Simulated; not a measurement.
## Single-point calculation, with input and output: TaN (part 3 of 3)

TaN (P6/mmm, 6 atoms in the cell); DFT PBE, scalar-relativistic, plane waves, PAW, spin-polarised; cutoff 420 eV, 4×4×7 k-mesh, Gaussian smearing of 0.05 eV, collinear spins. The structure derives from an entry of the Crystallography Open Database. It belongs to a series of runs on one base structure; here: random orbitals: harmonics, high filling.

Geometry of the input (Å; fractional positions):
```
5.1850  0.0000  0.0000
-2.5925  4.4903  0.0000
0.0000  0.0000  2.9080
Ta 0.0000  0.0000  0.0000
Ta 0.3333  0.6667  0.5000
Ta 0.6667  0.3333  0.5000
N  0.5000  0.0000  0.0000
N  0.5000  0.5000  0.0000
N  0.0000  0.5000  0.0000
```

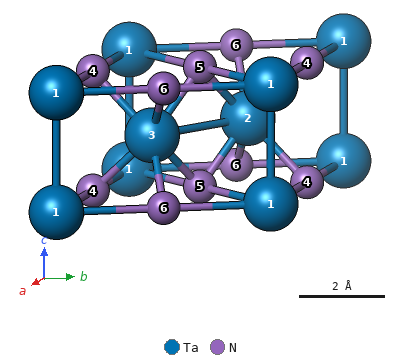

The input geometry (ball-and-stick view of the cell of the calculation, seen slightly off an axis; atoms are numbered from 1 in the order of the input).

**The program's output, continued**
```
--- Stress (GPa, compression-positive) ---
       10.907439       0.000000       0.000000
        0.000000      10.907433       0.000000
        0.000000       0.000000       9.462202
  P = ⅓ Tr σ = 10.4257 GPa (104.257 kbar)
--- Band table (eV; the first three rows and the last of 56) ---
  k-point 0 ↑: bands = ["-49.5309", "-49.4823", "-49.2006", "-16.4577", "-16.4577", "-16.0713", "-16.0713", "-15.8418", "-15.7502", "-15.7502", "-15.7018", "-14.9861", "1.2113", "4.4545", "4.4545", "9.4072", "12.4697", "12.4697", "13.4715", "13.4715", "14.0933", "16.4795", "16.6510", "16.6510", "17.1516", "17.6122", "18.4404", "18.4404", "20.5123", "20.5123", "20.9350", "21.8582", "21.8582", "22.8084", "22.9582", "22.9582"]
  k-point 1 ↑: bands = ["-49.5219", "-49.4736", "-49.1936", "-16.4278", "-16.4278", "-16.0399", "-16.0399", "-16.0301", "-15.8699", "-15.7472", "-15.7472", "-15.1135", "1.6617", "4.2439", "4.2439", "10.1395", "12.4685", "12.4685", "13.3384", "13.3384", "13.8190", "15.7390", "15.7390", "16.5550", "17.2505", "18.4629", "18.8679", "18.8679", "20.2135", "20.2135", "21.1561", "22.2142", "22.2142", "22.9043", "22.9043", "23.0295"]
  k-point 2 ↑: bands = ["-49.5016", "-49.4540", "-49.1777", "-16.4318", "-16.3598", "-16.3598", "-16.2319", "-15.9623", "-15.9623", "-15.7469", "-15.7469", "-15.3908", "2.7619", "3.7791", "3.7791", "11.9681", "12.1568", "12.1568", "12.3367", "13.1952", "13.1952", "15.1047", "15.1047", "17.4841", "18.1910", "18.4711", "18.4711", "19.7364", "19.7364", "20.5843", "21.7726", "22.8601", "22.8601", "23.0134", "23.0134", "23.5808"]
  k-point 27 ↓: bands = ["-49.4696", "-49.4539", "-49.1650", "-16.6764", "-16.5912", "-16.3504", "-16.1734", "-16.0194", "-15.8388", "-15.7623", "-15.7537", "-15.5858", "3.3583", "3.6409", "3.8253", "11.2884", "11.9963", "12.3030", "12.6670", "12.9488", "13.4607", "14.1313", "15.5976", "15.9724", "16.9762", "17.5208", "18.3439", "21.5753", "21.9002", "22.0375", "22.4706", "23.0378", "23.0949", "23.5759", "23.6883", "25.4021"]
Occupation matrices written to [file]
--- Löwdin populations: 6 sites ---
  site symbol       q [e]    m [muB]
     0     Ta     12.4979     0.0000
     1     Ta     12.0728     0.0000
     2     Ta     12.0728     0.0000
     3      N      5.6879     0.0000
     4      N      5.6879     0.0000
     5      N      5.6879     0.0000
  spilling = 0.005422 (of n_electrons = 54.000000)
--- Occupation matrices: 3 shells (run DFT+U table (all-electron-ortho-atomic); ε = 2.00e-2, provisional) ---
  Ta0 d_5D: site group D6h (6/mmm)
  Ta0 d_5D up     Tr n = 1.9396  λ = 0.309 0.309 0.440 0.440 0.443  [2× x2-y2 0.50 E2g(1.00) | 3× z2 0.33 E1g(0.67)]
  Ta0 d_5D dn     Tr n = 1.9396  λ = 0.309 0.309 0.440 0.440 0.443  [2× x2-y2 0.50 E2g(1.00) | 3× z2 0.33 E1g(0.67)]
  specified occupation → Ta0 d_5D up: matrix, ‖Δ‖_F = 1.0755, Tr Δ = +0.0604, displaced = 1.1613, d_λ = 0.9498; orbital distance = 1.4142
  specified occupation → Ta0 d_5D dn: matrix, ‖Δ‖_F = 0.8353, Tr Δ = -1.8396, displaced = 0.9198, d_λ = 0.8353; orbital distance = 0.0000
  Ta1 d_5D: site group D3h (-6m2)
  Ta1 d_5D up     Tr n = 1.8091  λ = 0.335 0.335 0.360 0.360 0.418  [2× xz 0.50 E''(1.00) | 2× x2-y2 0.50 E'(1.00) | z2 1.00 A1'(1.00)]
  Ta1 d_5D dn     Tr n = 1.8091  λ = 0.335 0.335 0.360 0.360 0.418  [2× xz 0.50 E''(1.00) | 2× x2-y2 0.50 E'(1.00) | z2 1.00 A1'(1.00)]
  specified occupation → Ta1 d_5D up: matrix, ‖Δ‖_F = 1.0717, Tr Δ = +0.1909, displaced = 1.1492, d_λ = 0.9952; orbital distance = 1.5811
  specified occupation → Ta1 d_5D dn: matrix, ‖Δ‖_F = 0.7674, Tr Δ = -1.7091, displaced = 0.8546, d_λ = 0.7674; orbital distance = 0.0000
  Ta2 d_5D: site group D3h (-6m2)
  Ta2 d_5D up     Tr n = 1.8091  λ = 0.335 0.335 0.360 0.360 0.418  [2× xz 0.50 E''(1.00) | 2× x2-y2 0.50 E'(1.00) | z2 1.00 A1'(1.00)]
  Ta2 d_5D dn     Tr n = 1.8091  λ = 0.335 0.335 0.360 0.360 0.418  [2× xz 0.50 E''(1.00) | 2× x2-y2 0.50 E'(1.00) | z2 1.00 A1'(1.00)]
  specified occupation → Ta2 d_5D up: matrix, ‖Δ‖_F = 0.9952, Tr Δ = +0.1909, displaced = 1.0659, d_λ = 0.9952; orbital distance = 0.7071
  specified occupation → Ta2 d_5D dn: matrix, ‖Δ‖_F = 0.7674, Tr Δ = -1.7091, displaced = 0.8546, d_λ = 0.7674; orbital distance = 0.0000
  Tr n, λ and their labels are of the run-group-symmetrised matrices; stabiliser: 48 of 48 elements of G0×{1,Θ} (closed), max defect 2.5e-6 at τ = 4.2e-3
```

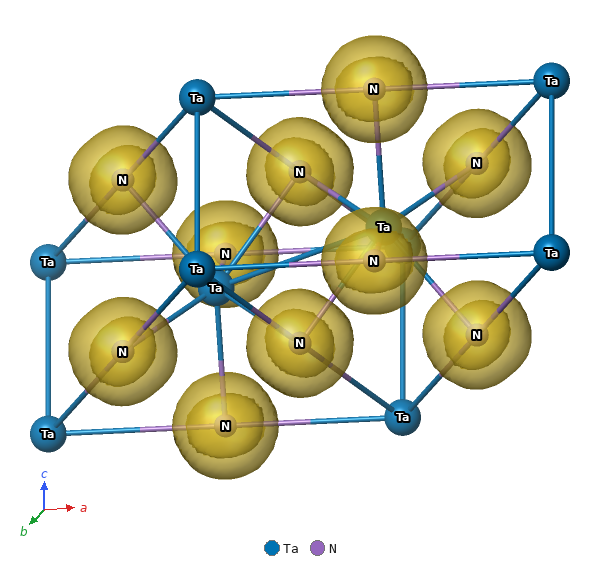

Isosurface of the electron localisation function at 0.75 (yellow), seen at an oblique angle. Core shells and regions of very low density are left out. Sticks mark near contacts. The outline is the cell set on symmetry axes. Profiles from the grid: Ta–N (2.09 Å): the ELF is about 0.25 at the midpoint; no shared pair; the contact is polar. Ta–Ta (2.91 Å): the ELF is about 0.40 at the midpoint (no shared electron pair). In a PAW calculation such maps are meaningful between the atoms, not at the nuclei.

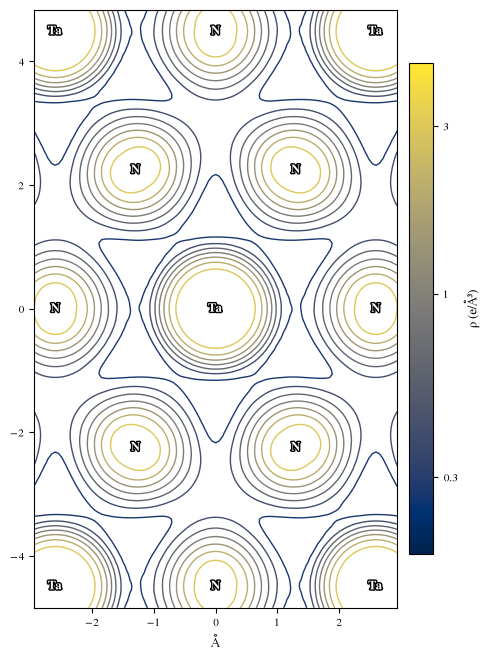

Valence charge density (pseudo) on the (001) plane of the conventional cell. The plane passes through Ta and N nuclei. Away from the nuclei the density in this plane falls to 0.18 e/Å³ at its lowest.

**Summary**

| quantity | value |
| --- | --- |
| outcome | converged |
| space group (tolerance 0.01 Å) | P6/mmm (191) |
| electrons treated | 54 |
| free energy | −30953.0315 eV |
| Fermi energy | 19.723 eV |
| gap on the k-point mesh | none (metallic) |
| net moment of the cell | 0.00 μB |
| integrated absolute moment | 0.00 μB |
| pressure | 10.43 GPa |
| largest force (length of the vector) | under 0.001 eV/Å |
| hardware | 4 threads of Intel Xeon (Emerald Rapids), 16 GiB of memory available, shared host |
| wall time | 9.6 s (CPU time 36 s) |
| peak memory | 0.5 GiB |

Warnings of the run: starting moments were lost or changed; the typed occupations were not kept; the occupation matrices lower the symmetry. Spin–orbit coupling is left out, which matters for Ta. The cell is under a pressure of 10.4 GPa at this level, so it is not at its volume of zero pressure.
